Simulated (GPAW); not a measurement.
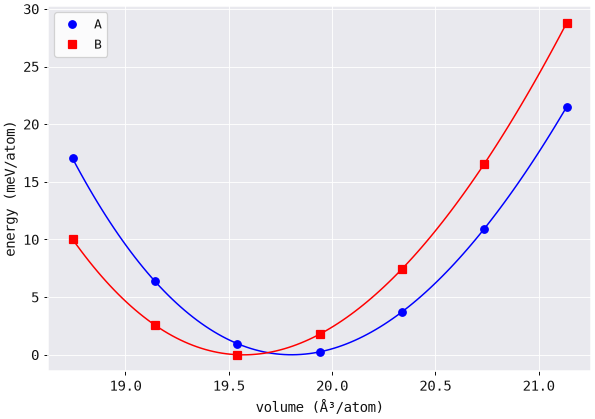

The figure shows the energy against volume, with one curve for each functional, for PbO (space group P4/nmm). The labels are replaced by letters. In alphabetical order the cases are: PBEsol; r2SCAN.

How it was computed, with GPAW 26.7.0: PAW DFT in plane waves, on a grid or in atomic orbitals, no spin polarisation; energies at scaled volumes of the given cell, shape and fractions fixed, counted from the fit's minimum, third-order Birch-Murnaghan fit. All runs: no spin polarisation.

- occupations: Fermi–Dirac
- smearing width: 0.05 eV
- wave cutoff: 800 eV

**Which letter stands for which functional?**

A: r2SCAN; B: PBEsol.

Caveats: spin-orbit coupling left out, heavy elements; the atomic fractions, and in a volume scan the shape, are frozen while scaling, which makes layered, chain and framework solids too stiff.

Wall times with 4 atoms in the input: r2SCAN equation of state, 2.8 min on 4 MPI ranks of Intel Xeon 6975P-C (Granite Rapids); PBEsol equation of state, 3 min on 4 MPI ranks of Arm Neoverse V2. This isn't a like-for-like benchmark. The hosts were shared with other jobs, which can slow a run.
